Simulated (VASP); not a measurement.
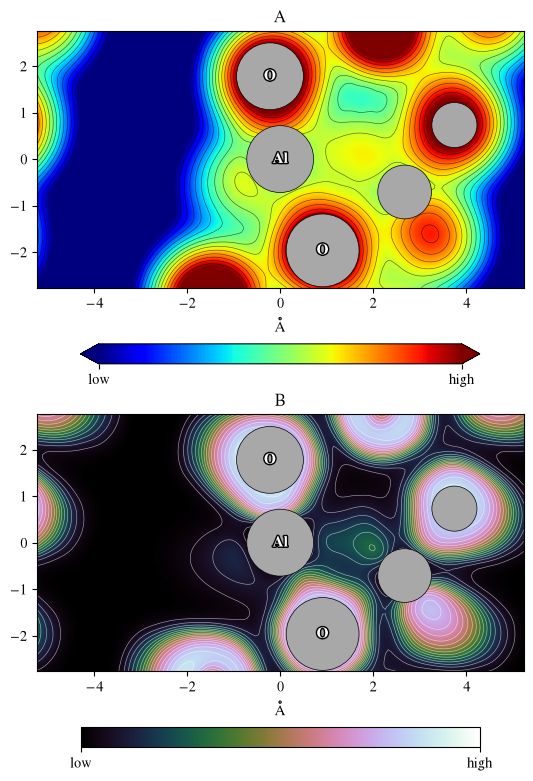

Al2O3: 2 fields on the (111) plane of the conventional cell, with unlabelled colour scales. Grey discs cover the atomic cores.

Space group P-6m2; a cell that goes back to a database of computed crystals (as listed there, or changed since), not necessarily the ambient phase.

Computed with VASP 6.6.1, Kohn-Sham DFT of a periodic cell, PBE, VASP PAW PBE potentials, recommended.

Which field does each panel show? The fields are: electron localisation function and valence pseudo-density.

Answer. Panel A: valence pseudo-density. Panel B: electron localisation function. From the grid: Al–O (1.80 Å): ρ at the midpoint is about 0.74 e/Å³; the ELF peaks at about 0.85 in the valence shell of O, 0.7 Å from its nucleus, and is about 0.80 at the midpoint.

Timing: the PBE single point behind this (5 atoms in its input) needed 29 s of wall time on one MPI rank of Intel Xeon Platinum 8488C (Sapphire Rapids). Command: `mpirun -np 1 vasp_std > vasp.out`. The host was shared with other jobs.
